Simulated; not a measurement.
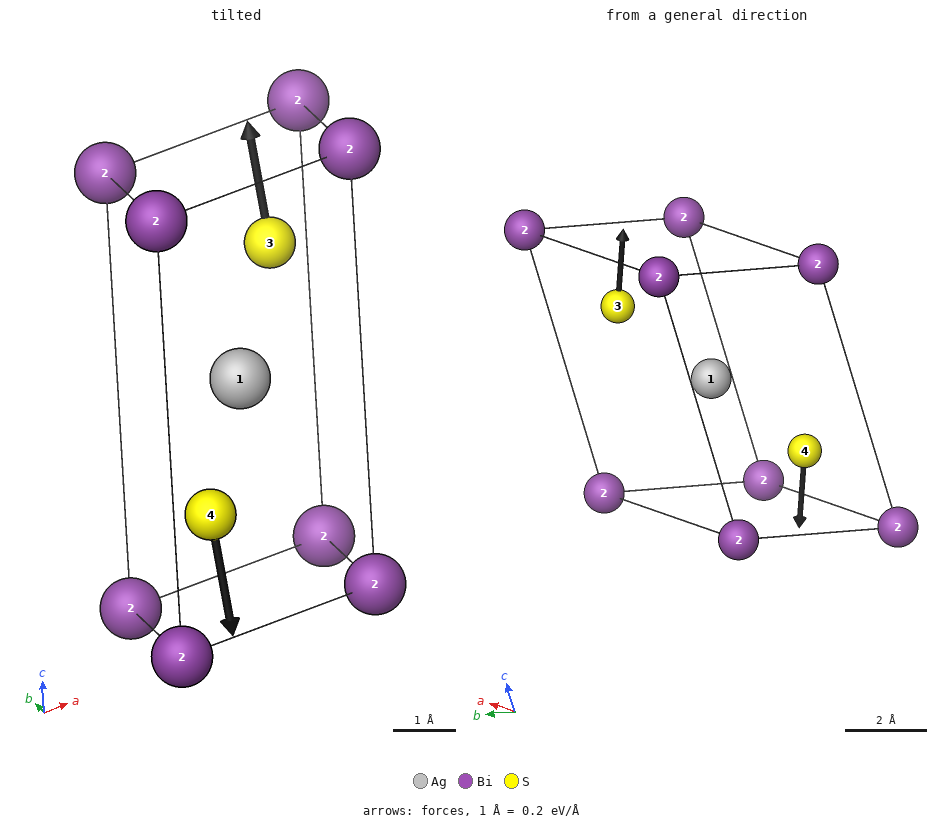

Shown here is a spheres-only view of the crystal, taken slightly off an axis and from a general direction. One cell (the run's own, in a reduced setting) is framed, with atoms on its boundary repeated. The arrows are the computed forces on the atoms.

System: AgBiS₂. Results below were computed with DFT LDA, scalar-relativistic, plane waves, PAW; the settings were 420 eV cutoff, k-points about 0.14 Å⁻¹ apart, Gaussian smearing of 0.05 eV, no spin polarisation.

**Could this be the end point of a relaxation?**

No. The atoms still feel forces of up to about 0.33 eV/Å, far above a usual threshold of 0.01 to 0.03 eV/Å.

**Which atom is pushed hardest?**

S3 and S4, about 0.33 eV/Å.

Provenance: a structure listed in the Materials Project. The cell was then strained or its atoms displaced on purpose. A calculation with the program used it as input.

Time and hardware: the LDA single point behind this (4 atoms in its input) took 13 s of wall time on one thread (processor not recorded). The program was a development build.
